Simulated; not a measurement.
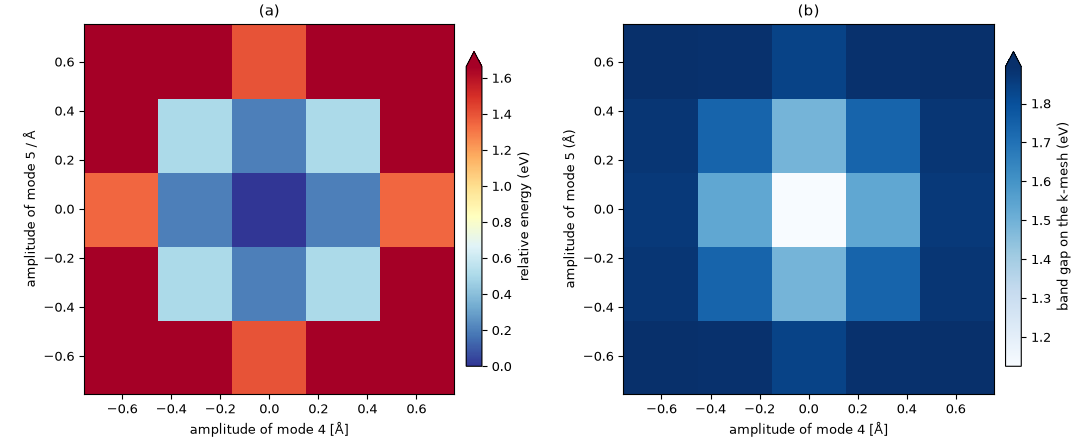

Hf3N4 (R-3m, No. 166; 7 atoms in the cell). 
- The energy is mapped over two normal modes frozen in (zone-centre modes of the 7-atom cell of this scan).
- First axis: amplitude of mode 4 (55 cm⁻¹), largest displacement. Second axis: amplitude of mode 5 (55 cm⁻¹), largest displacement.
- Nothing is relaxed (the cell and all other modes fixed).
- The grid has 5 × 5 points; 9 points were computed and 16 follow by symmetry.
- Points are written as (first, second).
- Energies: eV per cell, counted from the lowest grid point.
- Level of theory: DFT PBE, scalar-relativistic, plane waves, PAW. Settings: cutoff 520 eV, k-mesh 9×9×9, gaussian smearing 0.05 eV, no spin polarisation.

Panel (a) is the energy; panel (b) is the computed band gap on the k-mesh, in eV.

Drawn: one coloured cell a grid point, one colour for all values above the top of the scale.

How does the band gap on the k-mesh vary over the map, and what is it at the lowest grid point?

It runs from 1.12 eV at (0.000 Å, 0.000 Å) to 1.90 eV at (−0.604 Å, −0.604 Å). At the lowest grid point, (0.000 Å, 0.000 Å), it is 1.12 eV.

PAW datasets: the set soft_1.

Cost: the run behind this (7 atoms in its input) took 32 min on 2 threads of Arm Neoverse N1. The command was `dft run input.yaml --threads 2 --pin off --max-ram 4096MiB --backend cpu --events-out ev --progress --plain --runs-dir out`. The host was shared, so the time is rough. The program was a development build.
